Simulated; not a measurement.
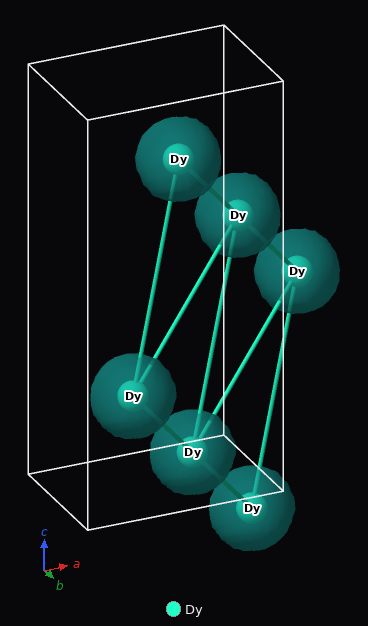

Figure 1: Dy. Isosurface of the spin density at +1.5 e/Å³ (teal), seen at an oblique angle. Sticks mark near contacts.

Space group P6₃/mmc; computed pressure about 3 GPa in this cell; the SCF solution may not be the lowest one; no Hubbard U on the f states and no spin–orbit coupling; the program warned that a lower state may break the symmetry and an open shell was started evenly filled; spin-polarised.

Method: Kohn-Sham DFT of a periodic cell, PBE, built-in PAW.

In a PAW calculation such maps are meaningful between the atoms, not at the nuclei.

Where is the spin, and how is it ordered?

The largest spin moments sit on Dy: +4.6 μB (×2) in one cell of 2 atoms: parallel main moments (a ferromagnetic arrangement) in this solution. The cell of the calculation (2 atoms) carries 9.4 μB of net spin moment.

The PBE single point behind this (2 atoms in its input) took 1.8 min (wall time) on 2 threads of Intel Xeon Platinum 8259CL (Skylake/Cascade Lake), with a peak memory of 0.66 GiB. The host was shared with other jobs. The program was a development build.
